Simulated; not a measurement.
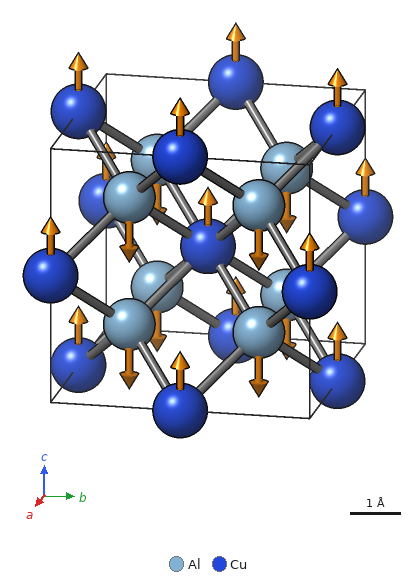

Lattice vibrations of solid Al2Cu relaxed at 35 GPa, at the zone centre. The optical levels lie at 373 (×3), 411 (×3) cm⁻¹. One mode is drawn. The orange arrows are the displacements of the atoms (eigenvector over the root of the mass), of arbitrary overall length and sign. A ball-and-stick model of the conventional cell (4 times the calculation's cell), seen from a free direction. Lengths and directions refer to the drawn axes.

Level of theory: DFT PBEsol, scalar-relativistic, plane waves, PAW. (plane-wave cutoff 420 eV; k-point mesh 16 × 16 × 16; occupations fermi dirac; smearing width 0.15 eV; target pressure 35 GPa; no spin polarisation)

The frequencies depend somewhat on the k-mesh and the smearing.

Q: Which of these frequencies is the drawn mode's?

A: The level at 373 cm⁻¹. This is the T₁u mode (triply degenerate; one member of the set is drawn), the lowest optical level, infrared-active by symmetry. The Al sublattice moves against the Cu sublattice, along c; the kinetic energy is shared as Al 54 %, Cu 46 %. In this calculation the crystal has no gap, so free carriers would screen its infrared response.

Timing: the PBEsol phonon run behind this took 52 s of wall time on one thread of Intel Xeon Platinum 8375C (Ice Lake), with a peak memory of 1 GiB. The command was `dft run input.yaml --threads 1 --pin off --max-ram 3072MiB --backend cpu --events-out ev --progress --plain --runs-dir out`. The host was shared, so the time is rough. The program was a development build.
